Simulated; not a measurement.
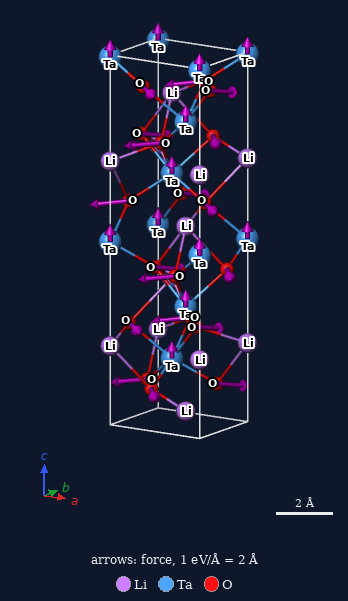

Starting geometry of crystalline LiTaO₃ (a generated structure, set up in R3c) with the computed forces as purple arrows. The picture is a ball-and-stick view of the conventional cell (3 times the calculation's cell), seen slightly off an axis. Lengths and directions refer to the drawn axes.

Level of theory: DFT, PBE, plane-wave PAW, default files, scalar-relativistic, frozen cores.

Input file:
```yaml
crystal:
  lattice:
    - [2.5240456491, 1.457258435, 4.4997614432]
    - [-2.5240456491, 1.457258435, 4.4997614432]
    - [0.0, -2.9145168699, 4.4997614432]
  atoms:
    - { symbol: Li, position: [0.2871410361, 0.2871410361, 0.2871410361] }
    - { symbol: Li, position: [0.7871410361, 0.7871410361, 0.7871410361] }
    - { symbol: Ta, position: [0.0051366518, 0.0051366518, 0.0051366518] }
    - { symbol: Ta, position: [0.5051366518, 0.5051366518, 0.5051366518] }
    - { symbol: O, position: [0.119696642, 0.3728132428, 0.7308124273] }
    - { symbol: O, position: [0.7308124273, 0.119696642, 0.3728132428] }
    - { symbol: O, position: [0.3728132428, 0.7308124273, 0.119696642] }
    - { symbol: O, position: [0.2308124273, 0.8728132428, 0.619696642] }
    - { symbol: O, position: [0.8728132428, 0.619696642, 0.2308124273] }
    - { symbol: O, position: [0.619696642, 0.2308124273, 0.8728132428] }
kpoints:
  mp_grid: { grid: [7, 7, 7] }
scf:
  occupations: { method: fermi_dirac, width: 0.02 }
hamiltonian:
  xc: pbe
  pseudopotentials: { kind: paw, frozen_core: stored }
output:
  forces: true
  stress: true
  populations: true
  efg: { quadrupole_moments_barn: { Li: -0.0401, Ta: 3.17, O: -0.02558 } }
relax:
  f_tol: 0.02
  max_steps: 60
```

Run as
```bash
dft run input.yaml --threads 4 --pin off --max-ram 8192MiB --backend cpu --events-out ev --progress --plain --runs-dir out
```

Q: Is this structure relaxed? If not, where do the atoms go?

A: It isn't relaxed: the largest force vector, on O atoms, is 0.77 eV/Å. The final displacements follow the starting forces only in part (cosine between the two patterns 0.82). The largest moves, 0.062 Å, are those of O5, O6, O7, O8, O9 and O10. O6 goes roughly along [−3 −1 0]. By element the largest moves are O 0.062 Å, Li 0.036 Å. Ta stays in place. The lattice vectors keep their values. Near-neighbour distances that change, for instance: Li1–O10 1.985 → 1.946 Å, Li1–Ta4 2.943 → 2.907 Å, Ta3–O5 1.882 → 1.909 Å, Li1–O5 2.248 → 2.221 Å. Bond angles that change, for instance: Ta3–O7–Ta4 140.3° → 136.9°, Li1–O7–Li2 120.7° → 124.0°, O5–Li1–O10 151.2° → 154.4°. The space group stays R3c (No. 161). The energy falls by 12.7 meV per atom in 2 accepted moves (3 points after the start). Largest force component: 0.76 eV/Å at the start, 0.018 eV/Å at the end. 1 step only repeated the SCF at the same geometry. Cost: 11 s on 4 threads of Intel(R) Xeon(R) Platinum 8488C (Sapphire Rapids), on a shared host, peak memory 0.56 GiB.
